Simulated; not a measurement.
## Run report: AlCu, geometry relaxation (part 2 of 2)

AlCu (C2/m, 10 atoms in the cell); DFT PBE, scalar-relativistic, plane waves, PAW, no spin polarisation; cutoff 420 eV, 10×10×10 k-mesh, Gaussian smearing of 0.1 eV. The structure derives from an entry of the Crystallography Open Database.

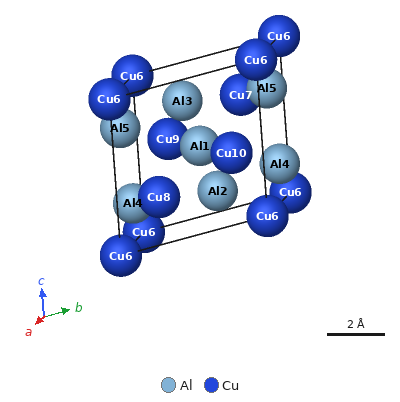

**Figure 1.** The geometry at step 4 of the log (spheres-only view of the reduced cell, seen slightly off an axis; atoms are numbered from 1 in the order of the input).

### Output, continued
```
--- Per-component energies (eV) ---
  E_band       = -2249.226384
  E_kinetic    = 1615.013125
  E_local      = -28355.121308  (includes V_loc(G=0)·N_el)
  E_nonlocal   = 1979.661425
  E_hartree    = 12743.738683
  E_xc         = -650.724951
  E_vxc        = -728.493717  (∫ρ·V_xc dr)
  E_paw        = -10634.718608  (= ΣΔE_a)
  E_vpaw       = -2247.765454  (= ΣTr[D̂ρ^β])
  E_aug_tail   = 0.001399  (compensation charges beyond the density's cutoff)
  E_ewald      = -12513.431520
  E_smearing   = -0.009839  (= −TS)
  E_closure    = -0.000000  (closes the sum)
  Σ components = -35815.591594   (vs F -35815.591594, Δ=0.00e0)
--- Forces (eV/Å), atoms counted from 1 ---
  atom   1  Al    -0.00000000     0.00000000    -0.00000000
  atom   2  Al     0.00028377     0.00000000     0.00074428
  atom   3  Al    -0.00028377     0.00000000    -0.00074428
  atom   4  Al     0.00077704     0.00000000    -0.00001408
  atom   5  Al    -0.00077704     0.00000000     0.00001408
  atom   6  Cu     0.00000000     0.00000000     0.00000000
  atom   7  Cu    -0.00027710     0.00000000    -0.00044265
  atom   8  Cu     0.00027710     0.00000000     0.00044265
  atom   9  Cu    -0.00053504     0.00000000     0.00065830
  atom  10  Cu     0.00053504     0.00000000    -0.00065830
  max |Σ_I F_I| component: 1.08e-19 eV/Å
--- Stress (GPa, compression-positive) ---
        0.012311       0.000000      -0.000580
        0.000000       0.008367      -0.000000
       -0.000580      -0.000000       0.001388
  P = ⅓ Tr σ = 0.0074 GPa (0.074 kbar)
--- Band table (eV; the first three rows and the last of 282) ---
  k-point 0: bands = ["-101.8193", "-101.8192", "-101.7353", "-101.7352", "-101.6756", "-59.2067", "-59.2053", "-59.1712", "-59.1706", "-59.1558", "-59.1555", "-59.1207", "-59.1200", "-59.0969", "-59.0942", "-59.0868", "-59.0715", "-59.0708", "-59.0152", "-58.9918", "1.1310", "5.1887", "5.2290", "5.4305", "5.5670", "6.3456", "6.4523", "6.9917", "7.0734", "7.2354", "7.2959", "7.3903", "7.4385", "7.4926", "7.6227", "7.7677", "7.8491", "7.8527", "7.9360", "7.9610", "8.1350", "8.1462", "8.2596", "8.3221", "8.3943", "8.4496", "8.6673", "8.7209", "8.9983", "9.2017", "9.3248", "9.6765", "11.4148", "11.6979", "12.8391", "13.0949", "13.1881", "13.8569", "13.9430", "14.0653", "15.0675", "15.6375", "17.9075", "17.9955", "18.1350", "18.2164"]
  k-point 1: bands = ["-101.8193", "-101.8192", "-101.7353", "-101.7352", "-101.6756", "-59.2067", "-59.2052", "-59.1712", "-59.1706", "-59.1558", "-59.1554", "-59.1207", "-59.1200", "-59.0970", "-59.0941", "-59.0869", "-59.0715", "-59.0708", "-59.0152", "-58.9918", "1.1763", "4.6595", "5.1282", "5.6085", "5.8610", "6.2956", "6.5933", "7.0030", "7.0829", "7.2324", "7.3419", "7.3887", "7.4404", "7.4775", "7.6382", "7.7188", "7.7695", "7.8655", "7.9410", "8.0432", "8.1449", "8.1513", "8.2843", "8.3603", "8.4025", "8.4602", "8.6573", "8.7077", "8.9834", "9.2483", "9.3049", "9.8551", "11.2410", "11.8959", "12.6695", "12.8107", "13.1614", "13.6643", "14.0686", "14.2329", "15.4050", "15.9720", "16.9888", "17.5895", "17.8309", "17.9645"]
  k-point 2: bands = ["-101.8193", "-101.8192", "-101.7353", "-101.7352", "-101.6756", "-59.2069", "-59.2051", "-59.1712", "-59.1706", "-59.1558", "-59.1554", "-59.1207", "-59.1200", "-59.0970", "-59.0939", "-59.0869", "-59.0716", "-59.0707", "-59.0153", "-58.9917", "1.3112", "4.0143", "4.9535", "5.6461", "6.0570", "6.5121", "6.7255", "7.0365", "7.1243", "7.2734", "7.3859", "7.4212", "7.4434", "7.4434", "7.6105", "7.6880", "7.7049", "7.7940", "8.0363", "8.1268", "8.1457", "8.1506", "8.3346", "8.4210", "8.4626", "8.5058", "8.6304", "8.6693", "8.9358", "9.1873", "9.6492", "10.2403", "11.0444", "11.9391", "12.1330", "12.6630", "13.0016", "13.7584", "13.9769", "14.8279", "15.6719", "15.9719", "16.6294", "16.7327", "17.0875", "17.4500"]
  k-point 281: bands = ["-101.8193", "-101.8192", "-101.7353", "-101.7352", "-101.6755", "-59.2067", "-59.2052", "-59.1712", "-59.1706", "-59.1557", "-59.1555", "-59.1206", "-59.1201", "-59.0975", "-59.0935", "-59.0868", "-59.0723", "-59.0701", "-59.0152", "-58.9918", "2.2133", "2.3502", "4.8313", "5.2819", "6.6271", "6.8620", "6.8931", "7.0702", "7.0955", "7.2662", "7.3648", "7.4756", "7.5012", "7.5401", "7.5509", "7.8020", "7.8428", "7.9113", "7.9493", "8.0439", "8.1180", "8.2231", "8.2417", "8.2815", "8.3861", "8.3885", "8.6934", "8.7311", "8.9300", "9.8214", "10.3609", "10.7663", "11.6589", "11.7861", "11.8717", "12.7228", "12.8024", "13.3671", "13.3731", "13.5411", "15.2743", "15.3509", "16.1575", "16.6081", "17.5081", "17.8251"]
--- Relaxed structure (5 steps of the walk, 4 accepted, 1 SCFs on fresh bases) ---
  F+E_penalty+E_count = -35815.59159371 eV   max|allowed force component| = 7.770e-4 eV/Å   (the final SCF, on the basis selected at the relaxed cell)
  cell:  # Å, volume = 141.0267 Å³
    - [6.047993760128089, -2.0516438071800795, 0.012546936124329392]
    - [6.047993760128089, 2.0516438071800795, 0.012546936124329389]
    - [-3.95878027474991, -2.18683559098236e-18, 5.674528868509053]
  atoms:
    - { symbol: Al, position: [0.5, 0.5, 0.5] }
    - { symbol: Al, position: [0.15564822944012555, 0.15564822944012555, 0.8505626035187254] }
    - { symbol: Al, position: [0.844351770559874, 0.844351770559874, 0.14943739648127458] }
    - { symbol: Al, position: [0.3781975741782724, 0.3781975741782724, 0.7616467733186731] }
    - { symbol: Al, position: [0.6218024258217275, 0.6218024258217275, 0.23835322668132686] }
    - { symbol: Cu, position: [-4.051366334961986e-20, -4.051366334961988e-20, -1.2342142895439787e-19] }
    - { symbol: Cu, position: [0.2581512442271382, 0.2581512442271382, 0.2754721189593088] }
    - { symbol: Cu, position: [0.7418487557728618, 0.7418487557728618, 0.7245278810406911] }
    - { symbol: Cu, position: [0.10901525405634346, 0.10901525405634346, 0.4460937728972532] }
    - { symbol: Cu, position: [0.8909847459436565, 0.8909847459436565, 0.5539062271027468] }
```

### Trajectory as extended XYZ (Å, eV, eV/Å), 6 frames, from step=1 to step=6
```
10
Lattice="6.0327 -2.0525 0.0000 6.0327 2.0525 0.0000 -3.9605 0.0000 5.6660" Properties=species:S:1:pos:R:3:forces:R:3 step=1 energy=-35815.52662 pressure_GPa=0.67
Al    4.0524    0.0000    2.8330    0.0000   0.0000   0.0000
Al   -1.5082    0.0000    4.8331    0.1309   0.0000  -0.2535
Al    9.6130    0.0000    0.8329   -0.1309   0.0000   0.2535
Al    1.5316    0.0000    4.4025   -0.0483   0.0000  -0.5892
Al    6.5732    0.0000    1.2635    0.0483   0.0000   0.5892
Cu    0.0000    0.0000    0.0000    0.0000   0.0000   0.0000
Cu    2.0115    0.0000    1.5412    0.1141   0.0000   0.2865
Cu    6.0934    0.0000    4.1249   -0.1141   0.0000  -0.2865
Cu   -0.4513    0.0000    2.5271    0.0724   0.0000   0.0709
Cu    8.5561    0.0000    3.1390   -0.0724   0.0000  -0.0709
10
Lattice="6.0355 -2.0512 0.0140 6.0355 2.0512 0.0140 -3.9492 0.0000 5.6693" Properties=species:S:1:pos:R:3:forces:R:3 step=2 energy=-35815.57863 pressure_GPa=0.31
Al    4.0609    0.0000    2.8487    0.0000   0.0000   0.0000
Al   -1.4916    0.0000    4.8320    0.0669   0.0000  -0.0992
Al    9.6135    0.0000    0.8653   -0.0669   0.0000   0.0992
Al    1.5464    0.0000    4.3684    0.0160   0.0000  -0.2363
Al    6.5754    0.0000    1.3289   -0.0160   0.0000   0.2363
Cu    0.0000    0.0000    0.0000    0.0000   0.0000   0.0000
Cu    2.0213    0.0000    1.5598    0.0722   0.0000   0.1312
Cu    6.1005    0.0000    4.1376   -0.0722   0.0000  -0.1312
Cu   -0.4464    0.0000    2.5352    0.0388   0.0000   0.0128
Cu    8.5682    0.0000    3.1621   -0.0388   0.0000  -0.0128
10
Lattice="6.0439 -2.0520 0.0144 6.0439 2.0520 0.0144 -3.9543 0.0000 5.6727" Properties=species:S:1:pos:R:3:forces:R:3 step=3 energy=-35815.59105 pressure_GPa=0.06
Al    4.0667    0.0000    2.8508    0.0000   0.0000   0.0000
Al   -1.4844    0.0000    4.8303    0.0103   0.0000  -0.0004
Al    9.6178    0.0000    0.8713   -0.0103   0.0000   0.0004
Al    1.5604    0.0000    4.3358   -0.0001   0.0000  -0.0219
Al    6.5730    0.0000    1.3657    0.0001   0.0000   0.0219
Cu    0.0000    0.0000    0.0000    0.0000   0.0000   0.0000
Cu    2.0288    0.0000    1.5710    0.0131   0.0000   0.0007
Cu    6.1046    0.0000    4.1305   -0.0131   0.0000  -0.0007
Cu   -0.4467    0.0000    2.5373    0.0051   0.0000  -0.0158
Cu    8.5801    0.0000    3.1642   -0.0051   0.0000   0.0158
10
Lattice="6.0557 -2.0515 0.0061 6.0557 2.0515 0.0061 -3.9699 0.0000 5.6799" Properties=species:S:1:pos:R:3:forces:R:3 step=4 energy=-35815.59082 pressure_GPa=-0.12 accepted=F
Al    4.0708    0.0000    2.8460    0.0000   0.0000   0.0000
Al   -1.4908    0.0000    4.8316    0.0003   0.0000  -0.0006
Al    9.6323    0.0000    0.8605   -0.0003   0.0000   0.0006
Al    1.5592    0.0000    4.3278   -0.0099   0.0000   0.0039
Al    6.5824    0.0000    1.3643    0.0099   0.0000  -0.0039
Cu    0.0000    0.0000    0.0000    0.0000   0.0000   0.0000
Cu    2.0349    0.0000    1.5649   -0.0125   0.0000   0.0104
Cu    6.1066    0.0000    4.1272    0.0125   0.0000  -0.0104
Cu   -0.4497    0.0000    2.5324   -0.0001   0.0000   0.0182
Cu    8.5913    0.0000    3.1597    0.0001   0.0000  -0.0182
10
Lattice="6.0480 -2.0516 0.0125 6.0480 2.0516 0.0125 -3.9588 0.0000 5.6745" Properties=species:S:1:pos:R:3:forces:R:3 step=5 energy=-35815.59126 pressure_GPa=0.01
Al    4.0686    0.0000    2.8498    0.0000   0.0000   0.0000
Al   -1.4845    0.0000    4.8304    0.0003   0.0000   0.0007
Al    9.6217    0.0000    0.8692   -0.0003   0.0000  -0.0007
Al    1.5595    0.0000    4.3315    0.0008   0.0000  -0.0001
Al    6.5777    0.0000    1.3681   -0.0008   0.0000   0.0001
Cu    0.0000    0.0000    0.0000    0.0000   0.0000   0.0000
Cu    2.0321    0.0000    1.5697   -0.0002   0.0000  -0.0004
Cu    6.1051    0.0000    4.1300    0.0002   0.0000   0.0004
Cu   -0.4473    0.0000    2.5341   -0.0005   0.0000   0.0007
Cu    8.5845    0.0000    3.1655    0.0005   0.0000  -0.0007
10
Lattice="6.0480 -2.0516 0.0125 6.0480 2.0516 0.0125 -3.9588 0.0000 5.6745" Properties=species:S:1:pos:R:3:forces:R:3 step=6 energy=-35815.59159 pressure_GPa=0.01
Al    4.0686    0.0000    2.8498    0.0000   0.0000   0.0000
Al   -1.4845    0.0000    4.8304    0.0003   0.0000   0.0007
Al    9.6217    0.0000    0.8692   -0.0003   0.0000  -0.0007
Al    1.5595    0.0000    4.3315    0.0008   0.0000   0.0000
Al    6.5777    0.0000    1.3681   -0.0008   0.0000   0.0000
Cu    0.0000    0.0000    0.0000    0.0000   0.0000   0.0000
Cu    2.0321    0.0000    1.5697   -0.0003   0.0000  -0.0004
Cu    6.1051    0.0000    4.1300    0.0003   0.0000   0.0004
Cu   -0.4473    0.0000    2.5341   -0.0005   0.0000   0.0007
Cu    8.5845    0.0000    3.1655    0.0005   0.0000  -0.0007
```

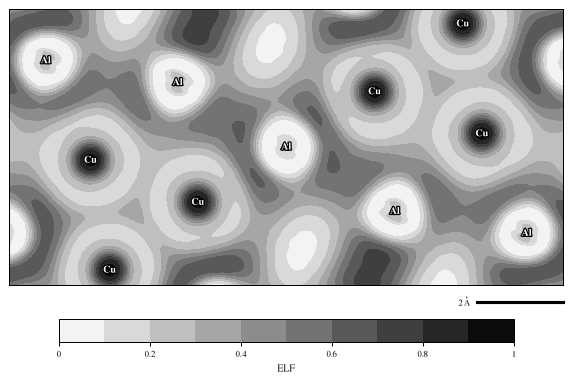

**Figure 2.** ELF on the (010) plane of the conventional cell. The section cuts through Al and Cu sites. Al–Cu (2.41 Å): the ELF peaks at about 0.60 between the atoms. Cu–Cu (2.57 Å): the ELF is about 0.25 at the midpoint; no localised pair between them. Cu–Cu (2.66 Å): the ELF is about 0.25 at the midpoint; no shared electron pair. The strong features right at Cu lie inside the PAW spheres (semicore, d or f shells) and say nothing about bonding. The plotted fields are those of the smooth pseudo-waves, so they aren't physical inside the PAW spheres.

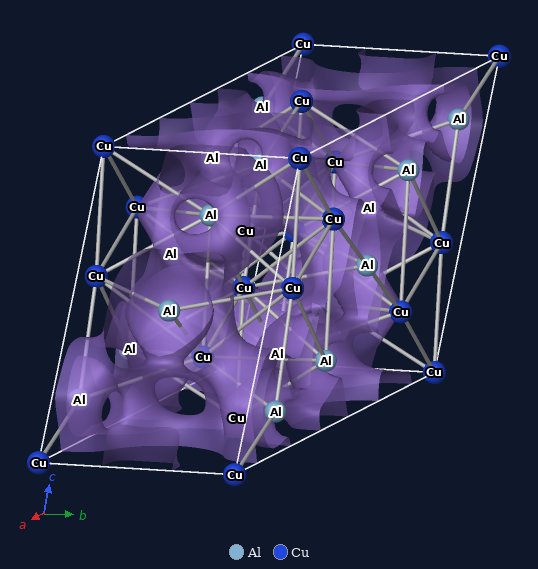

**Figure 3.** Isosurface of the ELF at 0.45 (purple), seen slightly off an axis. Only the valence region is drawn (cores and ρ < 0.01 e/Å³ removed). Sticks mark near contacts. The outline is the cell set on symmetry axes. Values along some short contacts: Al–Cu (2.41 Å): the ELF peaks at about 0.60 between the atoms. Cu–Cu (2.57 Å): the ELF is about 0.25 at the midpoint; no shared electron pair.

The run was set up as follows.

### Input
```yaml
crystal:
  lattice:
    - [6.0326693261, -2.0525, 0.0]
    - [6.0326693261, 2.0525, 0.0]
    - [-3.9605040429, 0.0, 5.6660371475]
  atoms:
    - { symbol: Al, position: [0.5, 0.5, 0.5] }
    - { symbol: Al, position: [0.155, 0.155, 0.853] }
    - { symbol: Al, position: [0.845, 0.845, 0.147] }
    - { symbol: Al, position: [0.382, 0.382, 0.777] }
    - { symbol: Al, position: [0.618, 0.618, 0.223] }
    - { symbol: Cu, position: [0.0, 0.0, 0.0] }
    - { symbol: Cu, position: [0.256, 0.256, 0.272] }
    - { symbol: Cu, position: [0.744, 0.744, 0.728] }
    - { symbol: Cu, position: [0.109, 0.109, 0.446] }
    - { symbol: Cu, position: [0.891, 0.891, 0.554] }
basis:
  ecutwfc: 420
kpoints:
  mp_grid: { grid: [10, 10, 10] }
hamiltonian:
  xc: pbe
scf:
  occupations: { method: gaussian, width: 0.1 }
output:
  forces: true
  stress: true
  eigenvalues: true
  write_density: true
  write_potential: true
  elf: true
  volumetric_format: npy
relax:
  adjacent_minimum: "off"
  f_tol: 0.005
  max_steps: 80
  cell: { stress_tol: 0.05 }
```

Run as:
```bash
dft run input.yaml --threads 2 --pin off --max-ram 5120MiB --backend cpu --events-out ev --progress --plain --runs-dir out
```

### Results in brief

- outcome: converged
- space group (tolerance 0.01 Å): C2/m (12)
- electrons treated: 110
- free energy: −35815.5916 eV
- Fermi energy: 11.937 eV
- gap on the k-point mesh: none (metallic)
- pressure: 0.01 GPa
- final volume: 141.03 Å³
- largest force (length of the vector) at the end: 0.001 eV/Å
- final cell: a = 6.387 Å, b = 6.387 Å, c = 6.919 Å, α = 122.70°, β = 122.70°, γ = 37.48°
- hardware: 2 threads of Intel Xeon @ 2.60GHz (Ice Lake), 24 GiB of memory available, shared host
- wall time: 7.2 min (CPU time 14 min)
- peak memory: 1.9 GiB
